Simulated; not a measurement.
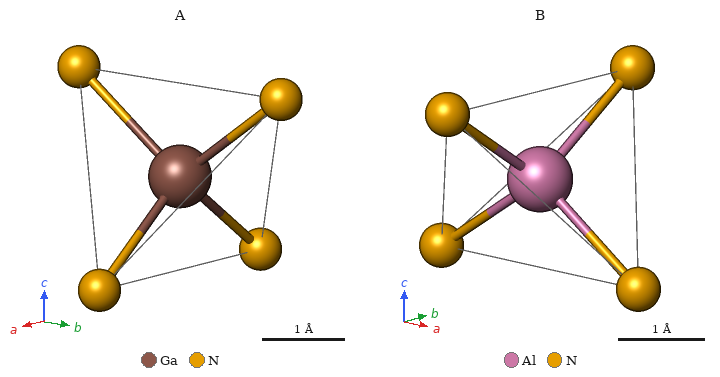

Coordination polyhedra in AlGaN2 (P-4m2). The shape measure S (0 to 100) is the computed least-squares distance from an ideal polyhedron; S = 0 means ideal. The structure is a calculation's input; it may be strained or unrelaxed.

### Which coordination does each panel show?

A. GaN4: an essentially ideal tetrahedron (coordination number 4, S = 0.04; next best see-saw, S = 9.4); mean bond 1.97 Å.
B. AlN4: an essentially ideal tetrahedron (coordination number 4, S = 0.06; next best see-saw, S = 8.8); mean bond 1.91 Å.

Run time: a run of the PBE single point behind this needed 0.58 s (wall time) on 4 threads of Intel Xeon 6975P-C (Granite Rapids). Shared host; development build.
